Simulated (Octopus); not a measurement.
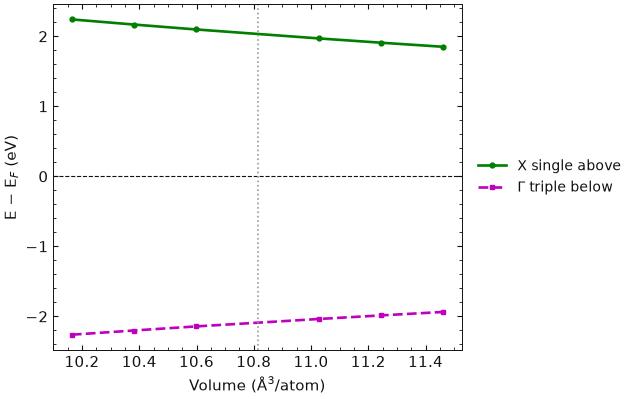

Levels at named k points against volume, from the Fermi level of each run. Each is named by its point, its degeneracy (spin aside) and its side of the Fermi level at the middle volume, where it is the nearest level on that side. One run is left out (dotted line).

System: rocksalt TaN, space group Fm-3m (No. 225), 2 atoms in the primitive cell. The cell is scaled at fixed shape and fractional positions; at the middle volume, cubic a = 4.423 Å. Method: PBEsol, pseudodojo_pbesol (PseudoDojo 0.4, PBEsol), no spin polarisation, no spin-orbit coupling, 10×10×10 k mesh, Fermi-Dirac smearing of 0.05 eV (Octopus 16.4).

```csv
volume,X single above (eV),Γ triple below (eV)
10.16 Å³/atom,2.24,−2.26
10.38 Å³/atom,2.17,−2.20
10.60 Å³/atom,2.10,−2.14
11.03 Å³/atom,1.97,−2.04
11.25 Å³/atom,1.91,−1.99
11.46 Å³/atom,1.85,−1.94
```

**Estimate the levels at 10.81 Å³/atom.**

Fits against the logarithm of the volume give +2.04 eV for X single above and −2.09 eV for Γ triple below. The run gives +2.03 and −2.09 eV; the largest miss is under 0.01 eV.

Spin-orbit coupling is left out, which matters for Ta. The k mesh is thin for a metal, so its Fermi level is uncertain. The usual form of TaN is the ε phase (P-62m). The Fermi level is that of this mesh and smearing.

Wall-clock times with 2 atoms in the input: PBEsol equation of state (6 runs), 3 to 3.8 min each on one thread of Intel Xeon 6975P-C (Granite Rapids); PBEsol single point, 4 min on one thread of Arm Neoverse V2. Launch command: `OMP_NUM_THREADS=1 octopus > out.log`. This isn't a like-for-like benchmark. The hosts were shared with other jobs, which can slow a run.
